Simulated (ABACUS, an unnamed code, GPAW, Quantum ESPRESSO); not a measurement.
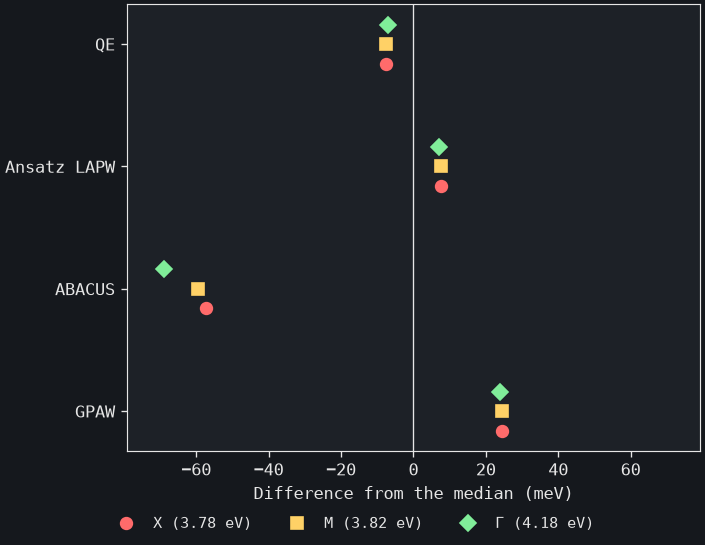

Lowest conduction level at each named k point, counted from the valence-band top at Γ, for MgO2, space group P1, 12 atoms in the cell, atoms moved at random, drawn with an rms of 0.05 Å; a = 4.83 Å, b = 4.83 Å, c = 4.83 Å, α = 90.00°, β = 90.00°, γ = 90.00°. Four programs ran PBE (no spin polarisation, no spin-orbit coupling) on the same cell and 6×6×6 k mesh. The plot shows each result less the median of the plane-wave and all-electron runs, which the legend gives. In reduced coordinates of the cell that was run, X is (0, 0.5, 0) and M is (0.5, 0.5, 0). The cell is at 6 GPa in ABACUS. The smallest gap over all k points computed is less than these values: 3.59 eV in ABACUS, from the valence top at Γ to the conduction bottom at a point off the named ones.

How well do the programs agree?

Answer. The plane-wave and all-electron programs (ABACUS, GPAW, unnamed-code LAPW and Quantum ESPRESSO) agree within 93 meV at these points; their potentials differ as well, also in the shells treated as valence.

```csv
program,kind,valence electrons,X (eV),M (eV),Γ (eV)
GPAW,plane waves,88,3.803,3.846,4.205
ABACUS,plane waves,88,3.721,3.762,4.112
unnamed-code LAPW,all-electron,–,3.786,3.829,4.188
Quantum ESPRESSO,plane waves,56,3.771,3.814,4.174
```

Settings. GPAW PAW data sets (gpaw-data 1.2.1), 800 eV cutoff, Fermi-Dirac smearing of 0.05 eV (GPAW 26.7.0). PseudoDojo NC SR 0.4.1 PBE standard, 1143 eV cutoff, Fermi-Dirac smearing of 0.05 eV (ABACUS 3.10.1). all-electron LAPW, Fermi-Dirac smearing of 0.05 eV (unnamed code). SSSP 1.3 efficiency PBE, 748 eV cutoff, Fermi-Dirac smearing of 0.05 eV (Quantum ESPRESSO).

LDA, GGA and most meta-GGA functionals understate gaps. The cell is a database's computed one.

Wall time with 12 atoms in the input: PBE single point in the unnamed code, 3.7 min on 8 threads. The hosts were shared, so the times are rough. The unnamed code was a development build. Quantum ESPRESSO was version 7.5.
